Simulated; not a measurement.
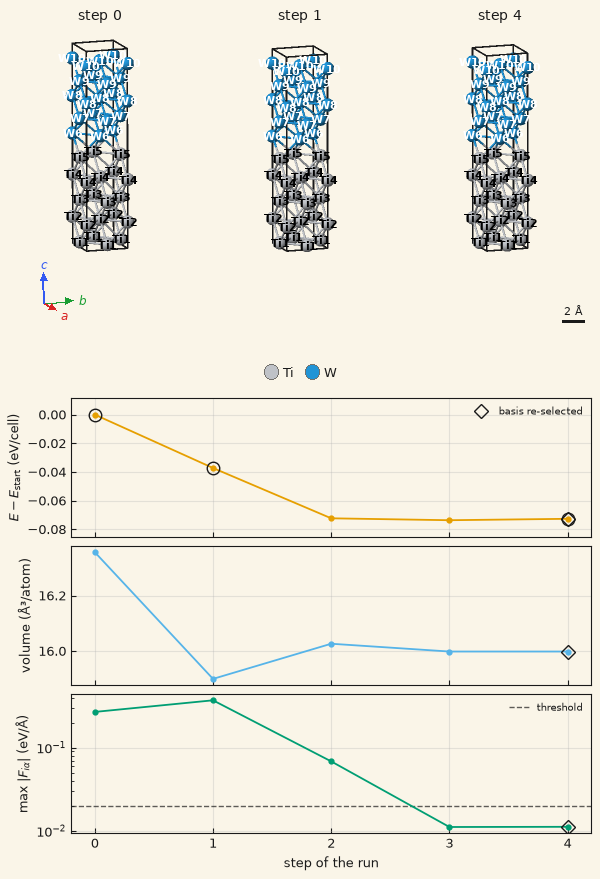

Frames of a relaxation of an interface cell of composition TiW, marked on the history of the run. Style: ball-and-stick. Shown: the conventional cell (2 times the calculation's cell), slightly off an axis. Lengths and directions refer to the drawn axes.

Case: coherent stack.

All numbers below come from DFT PBE, scalar-relativistic, plane waves, PAW. Set-up: plane-wave cutoff 420 eV; k-point mesh 12 × 12 × 2; occupations gaussian; smearing width 0.1 eV; no spin polarisation; cell relaxed at fixed a, b, gamma; force threshold 0.02 eV/Å; at most 70 steps.

Describe the path.

Answer. After 3 accepted moves (4 points after the start) the energy has fallen by 72.7 meV per cell of the calculation. The largest force component goes from 0.27 to 0.011 eV/Å. The pressure goes from 8.25 to 13.28 GPa. At 1 point the geometry stayed and the basis and grid were re-selected for the new cell (energy shift of 1.0 meV per cell of the calculation at most each time). The largest moves relative to the cell, 0.068 Å, are those of Ti2 and Ti4. Ti2 goes along [1 0 −2]. Largest moves by element: Ti 0.068 Å, W 0.027 Å. The volume changes by −2.2 %, with a = b unchanged at 4.112 Å, c 19.347 → 18.923 Å (−2.2 %), β 90.3° → 90.0°. Some distances before and after: Ti1–W10 2.830 → 2.756 Å, W6–W7 2.756 → 2.705 Å, Ti1–Ti2 2.908 → 2.860 Å, W7–W8 2.756 → 2.731 Å. Energy changes below include the shifts from bases selected anew. From step 0 to 1: Ti atoms move most (0.13 Å), volume −2.8 %, energy −37.2 meV per cell of the calculation. From step 1 to 4: Ti atoms move most (0.06 Å), volume +0.6 %, energy −35.4 meV per cell of the calculation.

Cost: the PBE cell relaxation behind this (10 atoms in its input) needed 7.9 min on one thread of virtual AMD Turin (Zen 5), with a peak memory of 1 GiB. Command: `dft run input.yaml --threads 1 --pin off --max-ram 2560MiB --backend cpu --events-out ev --progress --plain --runs-dir out`. The host was shared, so the time is rough. The program was a development build.
